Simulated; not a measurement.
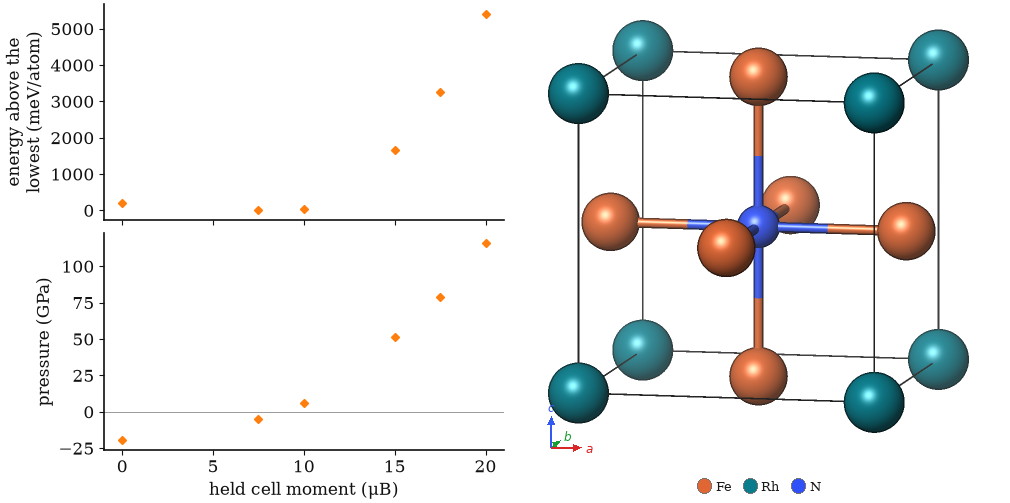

The figure shows the energy above the lowest and pressure against held cell moment for Fe₃RhN, space group Pm-3m (No. 221). The conventional cell is drawn beside the plot.

Structure:
```cif
data_structure
_symmetry_space_group_name_H-M 'P 1'
_symmetry_Int_Tables_number 1
_cell_length_a 3.8394
_cell_length_b 3.8394
_cell_length_c 3.8394
_cell_angle_alpha 90.000
_cell_angle_beta 90.000
_cell_angle_gamma 90.000
_cell_volume 56.60
loop_
_atom_site_label
_atom_site_type_symbol
_atom_site_fract_x
_atom_site_fract_y
_atom_site_fract_z
_atom_site_occupancy
Fe1 Fe 0.00000 0.50000 0.50000 1
Fe2 Fe 0.50000 0.50000 0.00000 1
Fe3 Fe 0.50000 0.00000 0.50000 1
Rh1 Rh 0.00000 0.00000 0.00000 1
N1 N 0.50000 0.50000 0.50000 1
```

How it was computed, with an electronic-structure code: fixed-spin-moment curve at fixed atoms: the total collinear moment of the cell is held, energies count from the lowest point of the curve, pressure is positive in compression; plane-wave DFT of a periodic cell. Level: PBE, collinear spin.

- cell charge: 0 e
- exact exchange fraction: 0
- potentials: PAW default
- wave cutoff: 420 eV
- k mesh: 10x10x10
- occupation rule: Gaussian
- occupation width: 0.1 eV

The points at held cell moment 2.5 μB, 5.0 μB and 12.5 μB are left out of the plot. What values does the calculation give there?

| held cell moment (μB) | energy above the lowest (meV/atom) | pressure (GPa) |
| --- | --- | --- |
| 2.5 | 173 | −17 |
| 5.0 | 87 | −13 |
| 12.5 | 664 | 29 |

Limits of the calculation: one run started without moments.

Time and hardware: 9 timed runs behind this (PBE single point; inputs of 5 atoms) took 7.5 to 18 s of wall time each (median 15 s), on one thread of AMD EPYC 7B13 (Zen 3). Launch command: `dft run input.yaml --threads 1 --pin off --max-ram 2560MiB --backend cpu --events-out ev --progress --plain --runs-dir out`. The hosts were shared with other jobs. The program was a development build.
